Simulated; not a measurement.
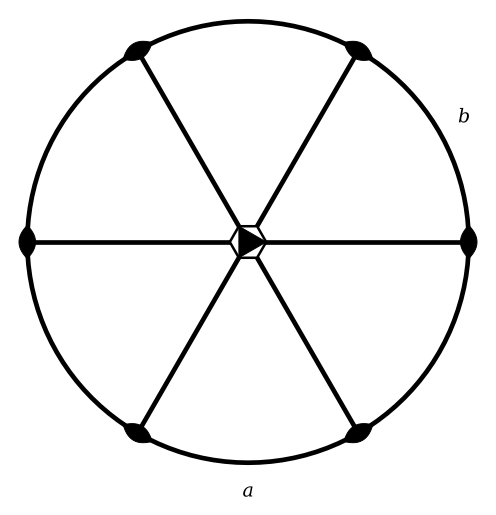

Stereographic projection: heavy lines are mirror planes (a heavy rim: a mirror in the plane of the page); lens, triangle, square and hexagon are 2-, 3-, 4- and 6-fold axes, a lens in an open square is −4, a triangle in an open hexagon −6; thin dashed diameters join the ends of axes that lie in the page; a small open circle marks inversion. The c axis points at the viewer. Computed from the symmetry operations of a computed or model structure of composition HfS.

Question: Identify the point group and its elements.

Answer: -6m2 (D3h), order 12, hexagonal system: one −6 axis, three twofold axes, four mirror planes.

Question: Which physical properties does it allow?

Answer: It is not centrosymmetric; not polar, but piezoelectricity is allowed; it is not chiral.

Cost: the PBEsol single point behind this (2 atoms in its input) took 23 s on one thread (processor not recorded). The program was a development build.
